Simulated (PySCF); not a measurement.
# Two runs on AlAs

System: AlAs (F-43m, 2 atoms in the cell).
Method of run A: Kohn-Sham DFT of a periodic cell in Gaussian orbitals, PBEsol, DZVP-MOLOPT-SR/GTH-PBE, no spin polarisation (PySCF 2.14.0).

The structure derives from an entry of the Crystallography Open Database. Its volume is 0.94 times that of the source entry. Text and figures count atoms from 1; the logs count them from 0 in places.

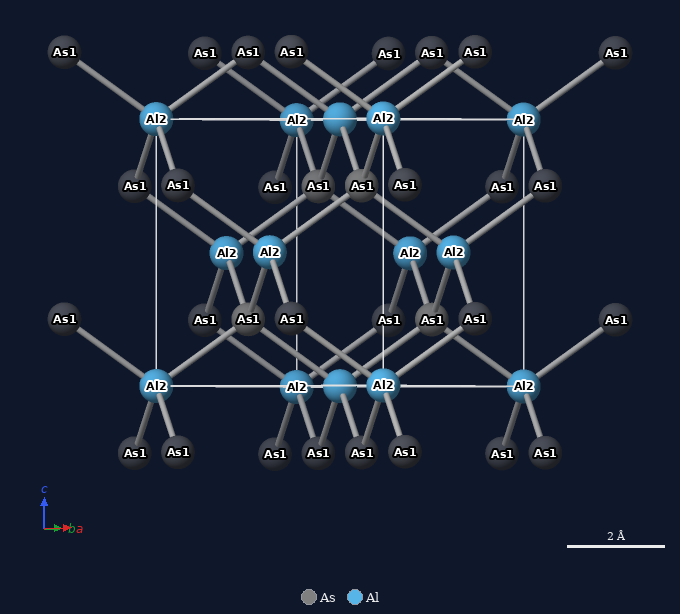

The input geometry (ball-and-stick view of the cell 4 times as large as that of the calculation, set on its symmetry axes, seen at an oblique angle; neighbours outside the cell are drawn fainter; atoms are numbered from 1 in the order of the input). Near neighbours in the crystal (not all of them lie inside the picture): As has 4 Al at 2.40 Å; Al has 4 As at 2.40 Å.

**The input, run A**
```python
import json
import numpy as np
from pyscf.pbc import gto, scf, dft, df

cell = gto.Cell()
cell.a = '''
  0.0000000000    2.7726205221    2.7726205221
  2.7726205221    0.0000000000    2.7726205221
  2.7726205221    2.7726205221    0.0000000000'''
cell.atom = '''
As   4.1589307832    4.1589307832    4.1589307832
Al   0.0000000000    0.0000000000    0.0000000000'''
cell.unit = 'A'
cell.basis = {'Al': 'DZVP-MOLOPT-SR-GTH-q3', 'As': 'DZVP-MOLOPT-SR-GTH-q5'}
cell.pseudo = {'Al': 'GTH-PBE-q3', 'As': 'GTH-PBE-q5'}
cell.ke_cutoff = 50  # hartree
cell.exp_to_discard = 0.02
cell.precision = 1e-08
cell.space_group_symmetry = True
cell.symmorphic = False
cell.max_memory = 2940  # MB
cell.verbose = 4
cell.build()

res = {}
kpts = cell.make_kpts([8, 8, 8], space_group_symmetry=True, time_reversal_symmetry=True)
cell.space_group_symmetry = False  # the mesh holds the operations; no search on the supercells of the integral code
mf = dft.KRKS(cell, kpts, xc='pbesol')
mf = mf.multigrid_numint()
mf = mf.smearing(sigma=0.00183747, method='fermi')  # hartree
mf.conv_tol = 1e-07
mf.max_cycle = 60

mf.kernel()
res.update(converged=bool(mf.converged), e_tot=mf.e_tot, nelec=cell.nelectron, nao=cell.nao, mesh=list(map(int, cell.mesh)), a=cell.lattice_vectors().tolist(), coords=cell.atom_coords().tolist(),
           mo_energy=[np.real(x).tolist() for x in mf.mo_energy], mo_occ=[np.real(x).tolist() for x in mf.mo_occ])
res.update(e_free=mf.e_free, e_zero=mf.e_zero)
res.update(kpts=kpts.kpts_scaled_ibz.tolist(), weights=kpts.weights_ibz.tolist())
res['parts'] = {k: float(np.real(v)) for k, v in mf.scf_summary.items() if np.isscalar(v)}
json.dump(res, open('results.json', 'w'))
if not mf.converged:
    raise SystemExit('SCF not converged')

print('levels (eV)')
for i, kp in enumerate(res['kpts'][:40]):
    print('k %7.4f %7.4f %7.4f  ' % tuple(kp), ' '.join('%.3f' % (x * 27.211386) for x in res['mo_energy'][i][:9]))

mf = mf.to_khf()  # unfold to the whole mesh
kpts = mf.kpts
# Mulliken populations
dm, s = np.asarray(mf.make_rdm1()), np.asarray(mf.get_ovlp())
sites = cell.aoslice_by_atom()[:, 2:]
tot = np.einsum('kij,kji->i', dm, s).real / len(kpts)
res['mulliken'] = [cell.atom_charge(i) - tot[a0:a1].sum() for i, (a0, a1) in enumerate(sites)]
print('Mulliken charges', np.round(res['mulliken'], 5))
res['done'] = True
json.dump(res, open('results.json', 'w'))
```

Launched with:
```bash
OMP_NUM_THREADS=2 python -u run.py > log
```

Hardware: 2 threads of Intel Xeon @ 2.50GHz (Skylake/Cascade Lake), 189 GiB of memory available, shared host.

**Output, shortened to warnings, some set-up lines, iterations and results (run A)**
```
k-points in IBZ                         weights
[...]
cycle= 1 E= -8.3920128295769  delta_E= -0.0297  |g|= 0.398  |ddm|= 12.8
cycle= 2 E= -8.39312755840277  delta_E= -0.00111  |g|= 0.322  |ddm|= 2.29
cycle= 3 E= -8.39574949035645  delta_E= -0.00262  |g|= 0.00559  |ddm|= 1.04
cycle= 4 E= -8.39575060796867  delta_E= -1.12e-06  |g|= 0.000368  |ddm|= 0.0291
cycle= 5 E= -8.39575061159088  delta_E= -3.62e-09  |g|= 8.12e-06  |ddm|= 0.00192
    sigma = 0.00183747  Optimized mu = 0.228246589568  entropy = 7.51221865894e-07
nelec by numeric integration = 8.000000000002851
    Total E(T) = -8.39575061159164  Free energy = -8.39575061297199  E0 = -8.39575061228181
Extra cycle  E= -8.39575061159164  delta_E= -7.53e-13  |g|= 6.77e-06  |ddm|= 4.48e-05
converged SCF energy = -8.39575061159164
levels (eV)
k  0.0000  0.0000  0.0000   -6.712 5.546 5.546 5.546 8.095 9.934 9.934 9.934 14.879
k  0.5000  0.5000  0.0000   -4.517 -0.163 3.209 3.209 6.862 7.731 16.577 16.577 18.159
k  0.5000  0.5000  0.5000   -5.138 -0.380 4.674 4.674 7.862 10.272 10.272 14.762 17.927
k  0.6250  0.6250  0.0000   -5.016 0.604 3.438 3.438 7.200 8.337 14.894 14.894 16.364
k  0.6250  0.6250  0.6250   -5.474 0.318 4.769 4.769 8.011 10.424 10.424 14.339 16.146
k  0.7500  0.3750  0.3750   -4.552 0.132 1.798 3.608 7.643 10.666 14.156 14.453 14.871
k  0.7500  0.5000  0.2500   -4.479 0.243 2.052 2.440 9.835 11.592 11.663 11.727 16.738
k  0.7500  0.7500  0.0000   -5.870 2.248 4.092 4.092 8.090 9.891 12.702 12.702 13.931
k  0.7500  0.7500  0.2500   -4.886 0.240 2.583 3.808 8.036 10.952 12.313 12.774 16.727
k  0.7500  0.7500  0.3750   -4.811 0.148 2.126 4.098 8.349 11.743 12.311 13.509 14.832
k  0.7500  0.7500  0.5000   -5.239 0.786 2.415 4.588 9.005 11.591 11.662 12.382 13.970
k  0.7500  0.7500  0.7500   -6.087 1.990 5.035 5.035 8.408 10.586 10.586 12.554 14.776
k  0.8750  0.5000  0.3750   -4.500 0.009 2.612 2.771 7.950 8.960 14.172 14.998 16.724
k  0.8750  0.5000  0.5000   -4.644 0.098 2.682 3.368 7.285 8.659 14.915 15.090 17.192
k  0.8750  0.6250  0.2500   -4.717 0.333 1.878 3.488 9.219 11.029 11.964 13.790 14.640
k  0.8750  0.6250  0.3750   -4.605 0.202 2.039 3.139 8.725 10.831 11.954 14.224 15.164
k  0.8750  0.6250  0.5000   -4.925 0.521 2.766 3.322 8.301 9.395 12.370 14.807 16.425
k  0.8750  0.6250  0.6250   -5.381 1.147 3.418 3.805 8.020 9.592 12.599 13.165 16.024
k  0.8750  0.7500  0.3750   -4.845 -0.018 2.645 3.870 9.326 9.858 12.557 13.577 14.578
k  0.8750  0.7500  0.5000   -5.140 0.523 2.796 4.074 9.334 10.152 11.703 12.738 15.748
k  0.8750  0.7500  0.6250   -5.697 1.633 3.416 4.497 9.194 10.255 11.165 12.371 14.543
k  0.8750  0.8750  0.0000   -6.494 4.170 4.999 4.999 9.271 9.523 10.820 10.820 13.910
k  0.8750  0.8750  0.1250   -6.129 2.559 4.586 4.639 9.040 10.030 11.464 11.672 14.001
k  0.8750  0.8750  0.2500   -5.550 0.855 4.136 4.355 8.781 10.263 11.382 12.272 15.856
k  0.8750  0.8750  0.3750   -5.072 -0.172 3.729 4.374 8.625 10.102 10.985 13.960 16.426
k  0.8750  0.8750  0.5000   -5.190 0.062 3.570 4.630 8.756 10.265 10.798 14.149 15.585
k  0.8750  0.8750  0.6250   -5.758 1.380 3.741 5.032 9.119 10.634 10.728 12.555 14.064
[...]
```

For run B the input was changed thus:
```diff
-  0.0000000000    2.7726205221    2.7726205221
-  2.7726205221    0.0000000000    2.7726205221
-  2.7726205221    2.7726205221    0.0000000000'''
+  0.0000000000    2.7921466621    2.7921466621
+  2.7921466621    0.0000000000    2.7921466621
+  2.7921466621    2.7921466621    0.0000000000'''
-As   4.1589307832    4.1589307832    4.1589307832
+As   4.1882199932    4.1882199932    4.1882199932
```

What does this change do to the results?

With the same functional and potentials, run B lies 20.5 meV per atom lower. The gap on the mesh goes from 1.32 to 1.36 eV. The volume per atom goes from 21.31 to 21.77 Å³. The number of SCF iterations is the same.

**Output, shortened to warnings, some set-up lines, iterations and results (run B)**
```
k-points in IBZ                         weights
[...]
cycle= 1 E= -8.393393003336  delta_E= -0.0417  |g|= 0.404  |ddm|= 12.8
cycle= 2 E= -8.39443666705466  delta_E= -0.00104  |g|= 0.333  |ddm|= 2.32
cycle= 3 E= -8.39725462685821  delta_E= -0.00282  |g|= 0.00601  |ddm|= 1.06
cycle= 4 E= -8.39725592256405  delta_E= -1.3e-06  |g|= 0.00038  |ddm|= 0.0305
cycle= 5 E= -8.39725592656262  delta_E= -4e-09  |g|= 8.31e-06  |ddm|= 0.00196
    sigma = 0.00183747  Optimized mu = 0.221403035312  entropy = 4.896278222e-07
nelec by numeric integration = 8.000000000002725
    Total E(T) = -8.3972559265633  Free energy = -8.39725592746298  E0 = -8.39725592701314
Extra cycle  E= -8.3972559265633  delta_E= -6.79e-13  |g|= 7.06e-06  |ddm|= 4.57e-05
converged SCF energy = -8.3972559265633
levels (eV)
k  0.0000  0.0000  0.0000   -6.795 5.336 5.336 5.336 7.711 9.689 9.689 9.689 14.652
k  0.5000  0.5000  0.0000   -4.672 -0.293 3.048 3.048 6.699 7.523 16.200 16.200 17.710
k  0.5000  0.5000  0.5000   -5.271 -0.489 4.479 4.479 7.573 10.050 10.050 14.497 17.651
k  0.6250  0.6250  0.0000   -5.150 0.448 3.273 3.273 7.016 8.134 14.558 14.558 15.956
k  0.6250  0.6250  0.6250   -5.594 0.189 4.573 4.573 7.720 10.195 10.195 14.000 15.892
k  0.7500  0.3750  0.3750   -4.707 -0.009 1.678 3.439 7.450 10.412 13.847 14.108 14.510
k  0.7500  0.5000  0.2500   -4.637 0.095 1.928 2.306 9.618 11.265 11.377 11.492 16.373
k  0.7500  0.7500  0.0000   -5.976 2.055 3.914 3.914 7.876 9.628 12.402 12.402 13.625
k  0.7500  0.7500  0.2500   -5.027 0.102 2.435 3.635 7.832 10.688 12.001 12.502 16.368
k  0.7500  0.7500  0.3750   -4.955 0.015 1.989 3.918 8.134 11.445 12.045 13.190 14.501
k  0.7500  0.7500  0.5000   -5.366 0.633 2.275 4.397 8.761 11.309 11.395 12.052 13.762
k  0.7500  0.7500  0.7500   -6.187 1.822 4.834 4.834 8.108 10.337 10.337 12.199 14.559
k  0.8750  0.5000  0.3750   -4.657 -0.128 2.468 2.626 7.759 8.726 13.852 14.656 16.366
k  0.8750  0.5000  0.5000   -4.793 -0.042 2.537 3.204 7.104 8.438 14.559 14.766 16.800
k  0.8750  0.6250  0.2500   -4.865 0.186 1.753 3.325 8.994 10.764 11.665 13.513 14.295
k  0.8750  0.6250  0.3750   -4.757 0.059 1.910 2.985 8.512 10.571 11.663 13.908 14.836
k  0.8750  0.6250  0.5000   -5.063 0.368 2.617 3.164 8.098 9.160 12.070 14.474 16.069
k  0.8750  0.6250  0.6250   -5.502 0.980 3.254 3.632 7.815 9.357 12.288 12.872 15.653
k  0.8750  0.7500  0.3750   -4.988 -0.142 2.489 3.698 9.081 9.615 12.263 13.281 14.281
k  0.8750  0.7500  0.5000   -5.271 0.380 2.641 3.896 9.093 9.892 11.424 12.459 15.440
k  0.8750  0.7500  0.6250   -5.808 1.460 3.253 4.308 8.961 9.934 10.944 12.079 14.264
k  0.8750  0.8750  0.0000   -6.583 3.951 4.803 4.803 9.035 9.149 10.555 10.555 13.716
k  0.8750  0.8750  0.1250   -6.227 2.373 4.398 4.444 8.788 9.710 11.192 11.409 13.749
k  0.8750  0.8750  0.2500   -5.666 0.709 3.948 4.170 8.516 10.000 11.129 12.007 15.531
k  0.8750  0.8750  0.3750   -5.207 -0.288 3.549 4.188 8.355 9.864 10.748 13.659 16.135
k  0.8750  0.8750  0.5000   -5.320 -0.061 3.395 4.437 8.474 10.032 10.563 13.820 15.335
k  0.8750  0.8750  0.6250   -5.868 1.221 3.567 4.830 8.819 10.386 10.480 12.238 13.856
[...]
```

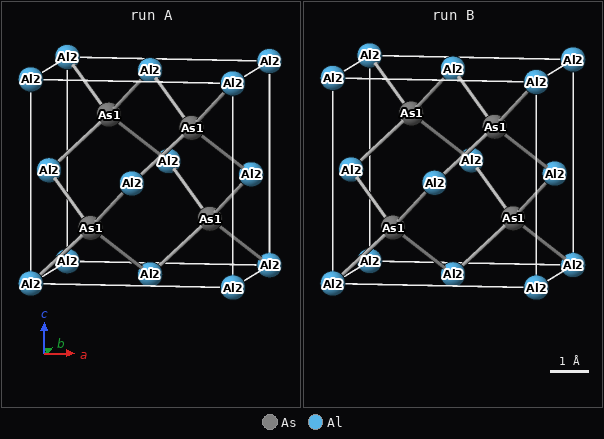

The two input geometries at one scale (ball-and-stick view of the cell 4 times as large as that of the calculation, set on its symmetry axes, seen slightly off an axis). No atom moves by more than 0.005 Å relative to the cell. The drawn cell changes as follows: a = b = c 5.545 → 5.584 Å (+0.7 %); the volume changes by +2.1 %. Among the contacts that change: As1–Al2 2.401 → 2.418 Å.

**The two runs side by side**

```tsv
quantity	run A	run B
outcome	converged	converged
free energy per atom (eV)	−114.2300	−114.2505
gap on the mesh (eV)	1.32	1.36
volume per atom (Å³)	21.31	21.77
SCF iterations	5	5
irreducible k-points	29	29
basis functions	26	26
wall time (shared host)	2.1 min	2.1 min
```
